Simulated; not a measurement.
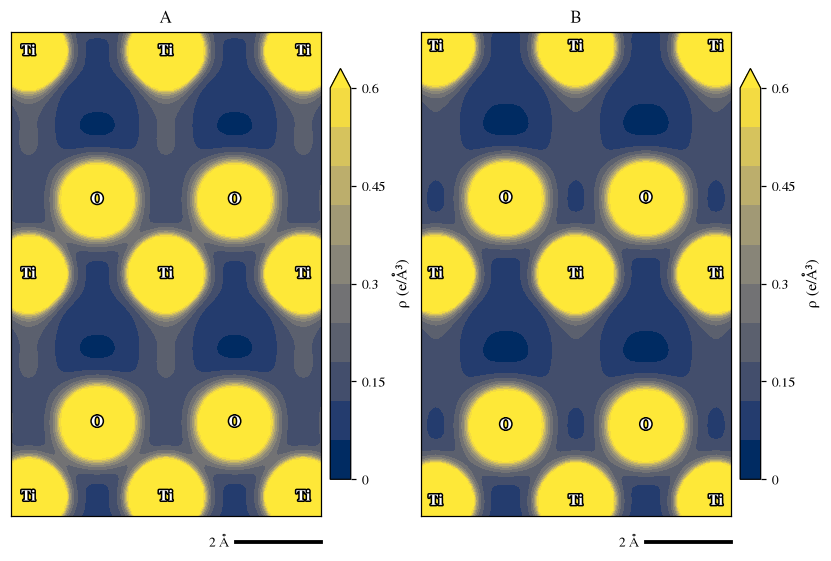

TiO. The valence pseudo-density of two cells that differ in size, on the (110) plane of each (indices in the axes of the calculation cell), at one length scale and on one colour scale: B has 13.7 Å³ an atom and A 12.9.

Computed with Kohn-Sham DFT of a periodic cell, PBEsol, built-in PAW.

Core electrons are frozen (PAW), and the valence fields are smoothed inside the atomic spheres.

The larger cell:

```xyz
2
Lattice="3.0904 0.0000 0.0000 -1.5452 2.6764 0.0000 0.0000 0.0000 3.3012" Properties=species:S:1:pos:R:3 pbc="T T T"
Ti    1.5452    0.8921    0.0000
O     0.0000    0.0000    1.6506
```

The smaller cell: a = 3.031 Å, b = 3.031 Å, c = 3.238 Å, α = 90.00°, β = 90.00°, γ = 120.00°.

Q: What changes from the larger cell to the smaller?

A: From the larger cell to the smaller, Ti–O goes from 2.43 to 2.38 Å, and the density at its midpoint from 0.23 to 0.25 e/Å³; the pressure goes from −42 to −40 GPa.

Cost: of two timed runs behind this (PBEsol single point; inputs of 2 atoms), the shorter needed 2.5 s of wall time and the longer 2.7 s, on one thread of Intel Xeon at 2.3 GHz. The hosts were shared, and the program was a development build.
